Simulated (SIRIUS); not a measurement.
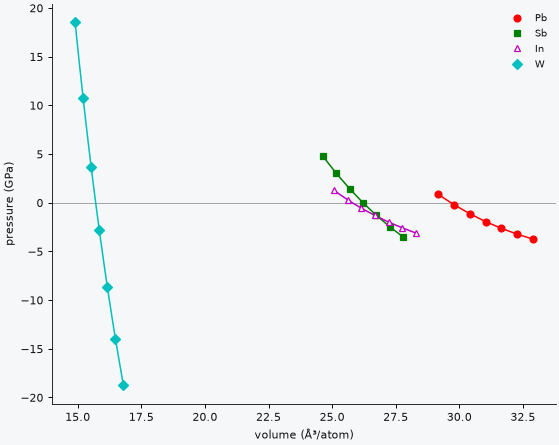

Caption: Pressure against volume, with one curve for each element, for In, Pb, Sb and W (all in space group Im-3m (No. 229)).

Settings that differ: Pb: density cutoff 3060 eV, wave cutoff 765 eV, k mesh 9×9×9; Sb: density cutoff 4410 eV, wave cutoff 1100 eV, k mesh 10×10×10; In: density cutoff 3840 eV, wave cutoff 960 eV, k mesh 10×10×10; W: density cutoff 4120 eV, wave cutoff 1030 eV, k mesh 12×12×12.

The fitted equilibrium volumes, smallest first, are W 15.709, In 25.796, Sb 26.245, Pb 29.677 Å³/atom. The fitted bulk moduli, smallest first, are In 41.9, Pb 49.0, Sb 67.7, W 317.0 GPa. For Pb, the pressure falls from 0.87 GPa at volume 29.17 Å³/atom to −3.73 GPa at 32.90 Å³/atom, and changes sign near 29.68 Å³/atom. For Sb, the pressure falls from 4.79 GPa at volume 24.64 Å³/atom to −3.49 GPa at 27.79 Å³/atom, and changes sign near 26.22 Å³/atom. For In, the pressure falls from 1.26 GPa at volume 25.08 Å³/atom to −3.11 GPa at 28.29 Å³/atom, and changes sign near 25.80 Å³/atom.

Method: plane-wave DFT, no spin polarisation; energies at scaled volumes of the given cell, shape and fractions fixed, counted from the fit's minimum, third-order Birch-Murnaghan fit (SIRIUS 7.12.0). Level: PBEsol.

occupations Fermi–Dirac; smearing width 0.05 eV; potentials dojo sr pbesol 0.4.1 standard.

Caveats: spin-orbit coupling left out, heavy elements (Pb).

Run times: 4 timed runs behind this (PBEsol equation of state) needed 45 s to 2 min of wall time each, on one thread of AMD EPYC 9R45 (Zen 5) or Intel Xeon 6975P-C (Granite Rapids). The hosts were shared, so the times are rough.
